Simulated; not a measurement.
**CuCl: density, localisation and related maps**

Input file:

```
crystal:
  lattice:
    - [3.65669942221, 0.0, 0.0]
    - [-1.8283497111, 3.16679459364, 0.0]
    - [0.0, 0.0, 6.0926637018]
  atoms:
    - { symbol: Cu, position: [0.333333333333, 0.666666666667, 0.008816975478] }
    - { symbol: Cu, position: [0.666666666667, 0.333333333333, 0.508816975478] }
    - { symbol: Cl, position: [0.333333333333, 0.666666666667, 0.376183024522] }
    - { symbol: Cl, position: [0.666666666667, 0.333333333333, 0.876183024522] }
kpoints:
  mp_grid: { grid: [8, 8, 4] }
scf:
  occupations: { method: fixed }
hamiltonian:
  xc: lda
  pseudopotentials: { kind: paw }
relax:
  f_tol: 0.002
  max_steps: 80
  cell: { p_target: 2 }
output:
  forces: true
  stress: true
  write_density: true
  write_potential: true
  elf: true
  volumetric_format: npy
```

Run with:

```sh
dft run input.yaml --threads 1 --pin off --max-ram 3072MiB --backend cpu --events-out ev --progress --plain --runs-dir out
```

Below, planes, directions and counts refer to the conventional cell (a = 3.62 Å, b = 3.62 Å, c = 6.06 Å, α = 90.00°, β = 90.00°, γ = 120.00°).

The fields are those of the run's last geometry, not of the input's.

Space group P6₃mc; computed pressure about 2 GPa in this cell; computed without spin polarisation.

Computed with DFT, LDA, PAW with the program's default frozen-core files, scalar-relativistic; relaxation of cell and atoms.

Core electrons are frozen (PAW), and the valence fields are smoothed inside the atomic spheres.

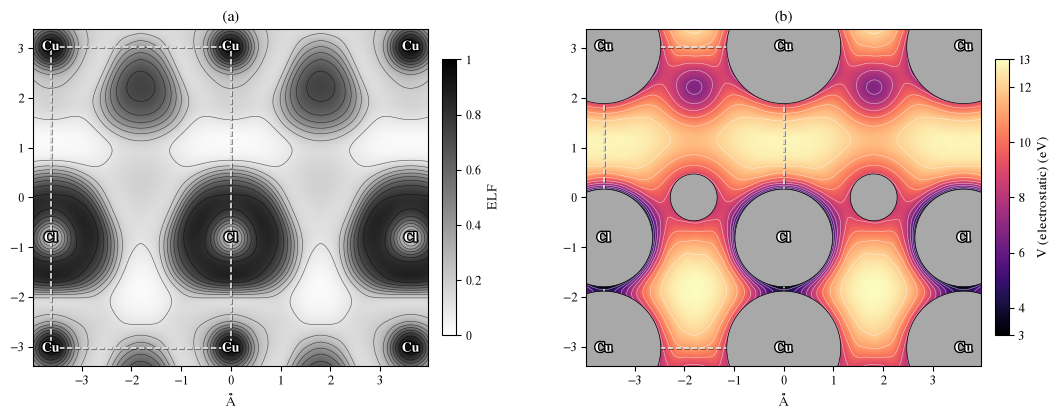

Figure 1. (a) electron localisation function; (b) electrostatic potential energy of an electron on the (010) plane of the conventional cell. Grey discs cover the atomic cores in the potential map.

### Read the bonding off the picture.

- The plane passes through Cu and Cl nuclei.
- Cu–Cl (2.22 Å): the ELF peaks at about 0.85 in the valence shell of Cl, 0.8 Å from its nucleus, and is about 0.35 at the midpoint.
- The features right at Cu lie inside the PAW spheres, where the map follows smoothed inner orbitals and isn't to be read closely.
- Outside the cores the potential energy rises away from the atoms and is highest about 2.1 Å from the nearest atoms; its zero is arbitrary.

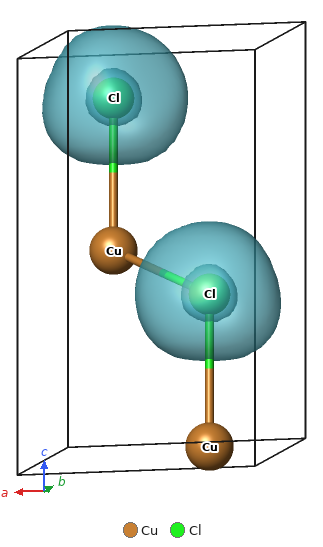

Figure 2. Isosurface of the electron localisation function at 0.7 (cyan), seen at an oblique angle. Only the valence region is drawn (cores and ρ < 0.01 e/Å³ removed). Sticks mark near contacts.

### What do the ELF domains correspond to?

The ELF exceeds this value in two regions wrapped around Cl (the valence shell of each), counted in one cell of 4 atoms. Regions shared between cells count once.

### Does the calculation give a band gap?

It is gapped, with a Kohn–Sham gap of 0.74 eV on the k-point mesh, an upper bound to the gap of this method.

Timing: the LDA relaxation behind this (4 atoms in its input) took 15 s on one thread of Intel Xeon 6975P-C (Granite Rapids), with a peak memory of 0.39 GiB. The host was shared, and the program was a development build.
